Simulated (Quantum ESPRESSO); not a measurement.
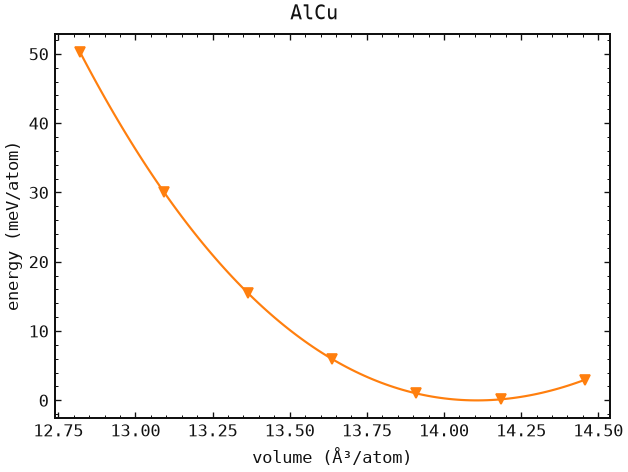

Plotted: energy against volume for AlCu, space group P-1 (No. 2).

The given structure:
```xyz
10
Lattice="4.0557 0.0000 0.0000 2.0103 5.9867 0.0000 2.0213 2.0893 5.6169" Properties=species:S:1:pos:R:3 pbc="T T T"
Cu    2.0201    2.5200    3.1139
Cu    6.0673    5.5560    2.5030
Cu    4.0443    6.0539    4.0676
Cu    4.0430    2.0221    1.5493
Cu    0.0000    0.0000    0.0000
Al    2.0248    0.5375    1.3447
Al    6.0626    7.5385    4.2721
Al    2.0167    3.5442    0.8449
Al    6.0707    4.5318    4.7720
Al    4.0437    4.0380    2.8084
```

How it was computed, with Quantum ESPRESSO 7.5: plane-wave DFT, no spin polarisation; energies at scaled volumes of the given cell, shape and fractions fixed, counted from the fit's minimum, third-order Birch-Murnaghan fit. Level: PBE.

- k mesh: 7×5×5
- occupations: Fermi–Dirac
- smearing width: 0.05 eV
- potentials: SSSP 1.3 efficiency PBE
- wave cutoff: 748.3 eV
- density cutoff: 5987 eV

From this curve and the settings, what does the calculation give for the pressure at the same points?

The pressure falls from 13.45 GPa at volume 12.82 Å³/atom to −2.86 GPa at 14.46 Å³/atom, and changes sign near 14.08 Å³/atom.

```json
{"volume (Å³/atom)": "12.82", "pressure (GPa)": "13.45"}
{"volume (Å³/atom)": "13.09", "pressure (GPa)": "9.94"}
{"volume (Å³/atom)": "13.37", "pressure (GPa)": "6.80"}
{"volume (Å³/atom)": "13.64", "pressure (GPa)": "3.98"}
{"volume (Å³/atom)": "13.91", "pressure (GPa)": "1.45"}
{"volume (Å³/atom)": "14.18", "pressure (GPa)": "-0.83"}
{"volume (Å³/atom)": "14.46", "pressure (GPa)": "-2.86"}
```

Limits of the calculation: the atomic fractions, and in a volume scan the shape, are frozen while scaling, which makes layered, chain and framework solids too stiff.

The PBE equation of state behind this (10 atoms in its input) took 30 min of wall time on 2 MPI ranks of Intel Xeon 6975P-C (Granite Rapids). Command: `OMP_NUM_THREADS=1 mpirun -n 2 pw.x -nk 2 -in pw.in > pw.out`. The host was shared, so the time is rough.
